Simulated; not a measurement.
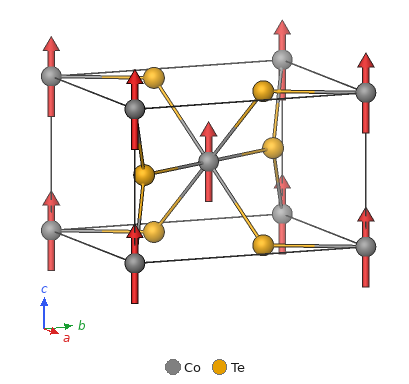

Ball-and-stick representation of a periodic structure, projected slightly off an axis. Lines trace the edges of the simulation cell. Arrows are the site magnetic moments above 0.25 μB (those induced on non-metal atoms are left out); longer means larger, and red and blue are up and down (without spin-orbit coupling the axis itself is arbitrary).

This is the state reached for CoTe2. Computational set-up: unnamed code, DFT PBE, scalar-relativistic, plane waves, PAW, 420 eV cutoff, an 8×6×10 k-point grid, Gaussian smearing of 0.1 eV, collinear spins.

### How are the moments ordered?

Ferromagnetic (within this cell). Site moments: 2 Co +0.4 μB. The net spin moment of the whole cell is 0.8 μB.

The structure was taken from a structure listed in the Materials Project. Atoms and cell were optimised with DFT PBE, scalar-relativistic, plane waves, PAW.

Timing: the PBE cell relaxation behind this (6 atoms in its input) took 18 min on one thread of Arm Neoverse V2, with a peak memory of 1.3 GiB. The host was shared, and the program was a development build.
